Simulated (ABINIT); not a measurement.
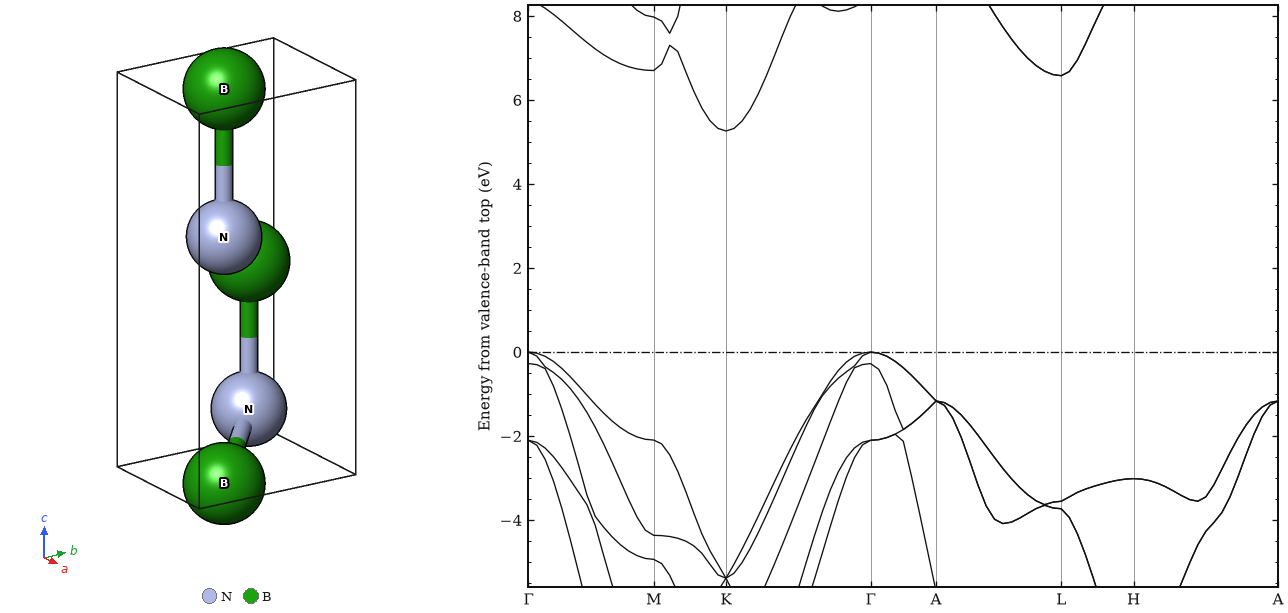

Band structure, beside the structure. Energies are counted from the top of the valence band. The path runs straight from each named point to the next.

The material is wurtzite BN, space group P6_3mc (No. 186), 4 atoms in the cell; a = 2.554 Å, c = 4.227 Å (hexagonal axes).

Method: RPBE, JTH PAW PBE v2.0, no spin polarisation, no spin-orbit coupling, 12×12×6 k mesh, 844 eV cutoff, Fermi-Dirac smearing of 0.05 eV (ABINIT).

Read off the fundamental gap and say whether it is direct.

An insulator. The gap along this path is 5.26 eV and indirect, from the valence-band top at Γ to the conduction-band bottom at K; the smallest direct gap is 8.27 eV, between Γ and M.

The PAW data sets were made with another functional. LDA, GGA and most meta-GGA functionals understate gaps. The cell is at 5 GPa in this functional. The usual form of BN is layered hexagonal.

The RPBE band structure behind this (4 atoms in its input) needed 64 s of wall time on one thread of Arm Neoverse V1. Command: `abinit run.abi > log 2>&1`. The host was shared, so the time is rough.
